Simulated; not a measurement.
The coordinates of a crystal:

```xyz
2
Lattice="2.7589 0.0000 0.0000 -1.3794 2.3892 0.0000 0.0000 0.0000 4.3659" Properties=species:S:1:pos:R:3 pbc="T T T"
Ru    0.0000    1.5928    1.0915
Ru    1.3794    0.7964    3.2744
```

Q: What does this file describe?

A: The element is ruthenium. Symmetry: P6_3/mmc (No. 194), primitive hexagonal lattice. Prototype: hexagonal close-packed (Mg type). The cell holds two atoms. Ru bonds to twelve Ru in an anticuboctahedral arrangement at 2.70 to 2.76 Å. The bonds build a three-dimensional framework.

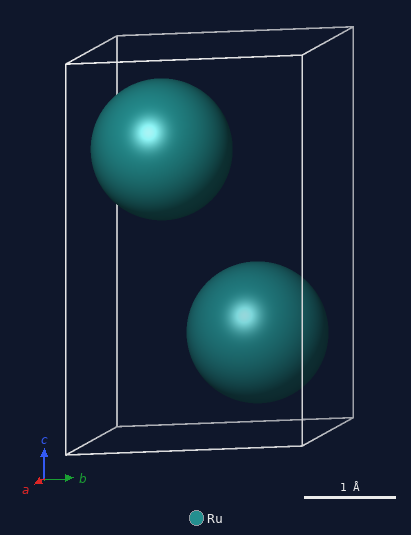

The figure gives a spheres-only picture of the atoms, viewed slightly off an axis. The outline marks the conventional unit cell. Colours: ruthenium teal.

The cell started as a structure as deposited in the Crystallography Open Database. The cell was then strained or its atoms displaced on purpose. The program was used for an electronic-structure calculation on it.

At this level of theory the cell isn't at rest (stretched, at -22 GPa), so its distances can differ from those at equilibrium, the more so the softer the solid.

Cost: a run of the calculation behind this (2 atoms in its input) took 3.6 s of wall time on one thread of Arm Neoverse V2, with a peak memory of 0.35 GiB. The command was `dft run input.yaml --threads 1 --pin off --max-ram 3072MiB --backend cpu --events-out ev --progress --plain --runs-dir out`. The host was shared with other jobs. The program was a development build.
